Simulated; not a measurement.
## Zr7S16 (charge −4): nudged elastic band (part 3 of 3)

Continued. System: Zr7S16 (defect cell, 23 atoms in the cell, total charge −4). Method: DFT PBE+D3(BJ), scalar-relativistic, plane waves, PAW, no spin polarisation; cutoff 420 eV, 4×4×4 k-mesh, Gaussian smearing of 0.05 eV. The structure derives from an entry of the Crystallography Open Database. It belongs to a series of runs on one base structure; here: band between the two ends.

Geometry of the input (Å; fractional positions):
```
-5.4525  3.1480  5.7227
5.4525  -3.1480  5.7227
3.6350  6.2960  -5.7227
Zr 0.8750  0.3750  0.2500
Zr 0.2572  0.2414  0.4942
Zr 0.7370  0.7528  0.4942
Zr 0.6194  0.1194  0.7388
Zr 0.1306  0.6306  0.7612
Zr 0.0130  -0.0028  0.0058
Zr 0.4928  0.5086  0.0058
S  0.3290  0.1766  0.2500
S  0.8358  0.6693  0.2500
S  0.2067  0.5436  0.4989
S  0.7217  0.0448  0.5123
S  0.5859  0.4186  0.7496
S  0.0863  0.9190  0.7504
S  0.9578  0.2948  0.0011
S  0.4594  0.7825  -0.0123
S  0.4210  0.5734  0.2500
S  0.9142  0.0807  0.2500
S  0.2906  0.9675  0.5123
S  0.7922  0.4552  0.4989
S  0.6637  0.8310  0.7496
S  0.1641  0.3314  0.7504
S  0.0283  0.7052  -0.0123
S  0.5433  0.2064  0.0011
```

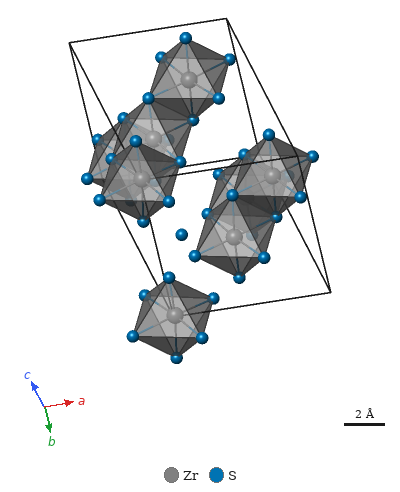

Fig. 1: The structure as given in the input (polyhedral view of the cell of the calculation, seen at an oblique angle; polyhedra are completed across the faces of the cell).

## The last band as extended XYZ, continued
```
23
Lattice="-5.4525 3.1480 5.7227 5.4525 -3.1480 5.7227 3.6350 6.2960 -5.7227" Properties=species:S:1:pos:R:3:forces:R:3 image=2 energy=-43729.21476
Zr   -1.8827    3.2344    5.7480   -0.0184  -0.0056  -0.0009
Zr   -1.7101    3.1348   -0.0252    0.0044  -0.0187   0.0009
Zr    1.8175    3.1480    5.7227    0.0000   0.0000   0.0000
Zr    0.0652    6.2096   -0.0252    0.0184   0.0056   0.0009
Zr    5.3451    3.1612    0.0252   -0.0044   0.0187  -0.0009
Zr    0.0408    0.0707    0.0000    0.0018   0.0031   0.0000
Zr   -0.0408   -0.0707    5.7227   -0.0018  -0.0031   0.0000
S    -0.1003    2.0532    1.4548   -0.0038   0.0115  -0.0011
S     0.0236    2.0944    7.1619   -0.0048   0.0004   0.0010
S     3.7125    2.0539    1.4628    0.0010  -0.0006   0.0059
S    -1.8166    5.2462    1.4598   -0.0179   0.0104   0.0147
S     1.8068    5.3563    1.4548   -0.0119  -0.0025  -0.0011
S     7.2855    2.0804    1.4391   -0.0027   0.0040   0.0010
S    -3.6373    2.1030    7.1812    0.0010   0.0069  -0.0032
S     1.8126   -1.0496    7.1812   -0.0055  -0.0043  -0.0032
S     1.8020    1.0676    4.2836    0.0027  -0.0040  -0.0010
S    -3.6243    4.0878    4.2679    0.0119   0.0025   0.0011
S     5.3750    1.0941    4.2599   -0.0010   0.0006  -0.0059
S    -0.0009    4.1979    4.2629    0.0179  -0.0104  -0.0147
S     3.6114    4.2016    4.2836    0.0048  -0.0004  -0.0010
S     3.7353    4.2429   -1.4548    0.0038  -0.0115   0.0011
S     3.6399   -2.0985    4.2642    0.0055   0.0043   0.0032
S    -1.8153    1.0450    4.2642   -0.0010  -0.0069   0.0032
```

The PBE+D3(BJ) path search behind this (23 atoms in its input) took 8.6 min of wall time on 4 threads of Intel Xeon 6975P-C (Granite Rapids), with a peak memory of 3.8 GiB. Launch command: `dft run input.yaml --threads 4 --pin off --max-ram 9216MiB --backend cpu --events-out ev --progress --plain --runs-dir out`. The host was shared, so the time is rough. The program was a development build.
